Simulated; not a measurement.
**Sn₈HO₁₆ (cell with a defect): density, localisation and related maps**

```
Sn O H
1.0
     4.82719   -4.82719    0.00000
    -4.82719   -4.82719    0.00000
     0.00000    4.82719   -6.47630
Sn O H
8 16 1
Cartesian
  2.4609 -2.4338 -1.6127
  -2.5385 -2.3522 -4.8505
  -2.3664 -2.4337 -1.6120
  2.5297 -2.4178 -4.8505
  0.0281 -0.0400 -3.2444
  -4.7545 -4.8437 -0.0692
  0.0726 -4.8437 -3.1556
  0.0281 -0.0399 -6.4567
  0.9217 -1.0290 -1.6443
  -4.0053 -0.9371 -4.8505
  0.9217 -5.8561 -1.5805
  0.8323 -1.1518 -4.8506
  3.9924 -3.8413 -1.6326
  -0.7265 -3.5993 -4.8506
  -0.8349 -3.8412 -1.5921
  -0.8090 0.9767 -4.8505
  1.5854 -3.4134 -3.2407
  1.5711 1.3819 -6.4513
  -3.2561 -3.4453 -3.2497
  -3.2418 1.4139 -6.4604
  3.3356 -1.3826 -3.2380
  -1.5467 -1.4227 -6.4545
  -1.5467 -1.4227 -3.2466
  3.3356 -1.3826 -6.4630
  -0.1129 -2.8054 -4.8506
```

The program warned that a starting moment wasn't kept; spin-polarised, but the moments vanished.

All numbers below come from an electronic-structure code, DFT PBE, scalar-relativistic, plane waves, PAW.

Core electrons are frozen (PAW), and the valence fields are smoothed inside the atomic spheres.

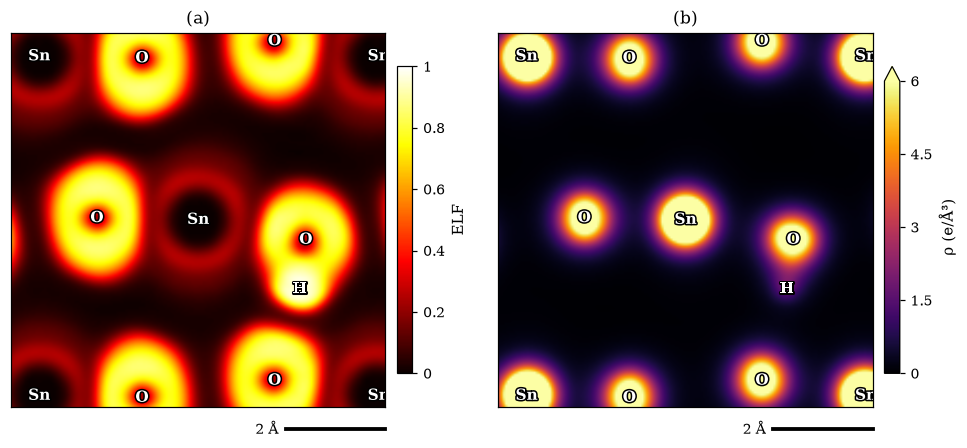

Figure 1. (a) ELF; (b) valence charge density (pseudo) on the (001) plane of the calculation cell.

Question: What does the map show?

Answer:
- The section cuts through Sn, O and H sites.
- O–H (1.00 Å): ρ at the midpoint is about 3.6 e/Å³; the ELF climbs to about 1 towards the hydrogen, as it does in any bond to H; an ordinary covalent bond to hydrogen.
- Sn–O (2.04 Å): ρ at the midpoint is about 0.69 e/Å³; the ELF peaks at about 0.80 in the valence shell of O, 0.6 Å from its nucleus, and is about 0.25 at the midpoint: no localised pair shows between them.
- Sn–O (2.07 Å): ρ at the midpoint is about 0.65 e/Å³; the ELF peaks at about 0.80 in the valence shell of O, 0.6 Å from its nucleus, and is about 0.25 at the midpoint (no shared electron pair shows on this line).
- Sn–O (2.12 Å): ρ at the midpoint is about 0.58 e/Å³; the ELF peaks at about 0.85 in the valence shell of O, 0.6 Å from its nucleus, and is about 0.25 at the midpoint: no localised pair shows between them.
- Sn–O (2.20 Å): ρ is about 0.49 e/Å³ halfway; the ELF peaks at about 0.85 in the valence shell of O, 0.6 Å from its nucleus, and is about 0.20 at the midpoint; no shared electron pair shows on this line.
- Between the atoms the lowest density in this plane is 0.01 e/Å³.
- The ELF also peaks beside O, away from the bonds: lone-pair regions.

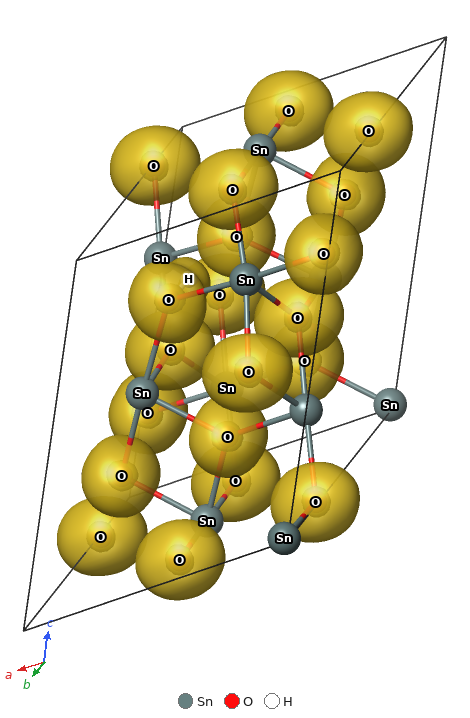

Figure 2. Isosurface of the ELF at 0.65 (yellow), seen at an oblique angle. Only the valence region is drawn (cores and ρ < 0.01 e/Å³ removed). Sticks mark near contacts.

Question: Where are the electrons localised?

Answer: The ELF exceeds this value in 15 regions wrapped around O (the valence shell of each) and one joined region spread over several atoms (H, O), in which their bonds and any lone pairs are merged, counted in one cell of 25 atoms. Regions shared between cells count once.

Question: Metal or insulator at this level of theory?

Answer: It has no gap at the Fermi level in this calculation.

Cost: the PBE relaxation behind this (25 atoms in its input) needed 4.2 min on 4 threads of Intel Xeon 6975P-C (Granite Rapids), with a peak memory of 1.6 GiB. Launch command: `dft run input.yaml --threads 4 --pin off --max-ram 10240MiB --backend cpu --events-out ev --progress --plain --runs-dir out`. The host was shared with other jobs. The program was a development build.
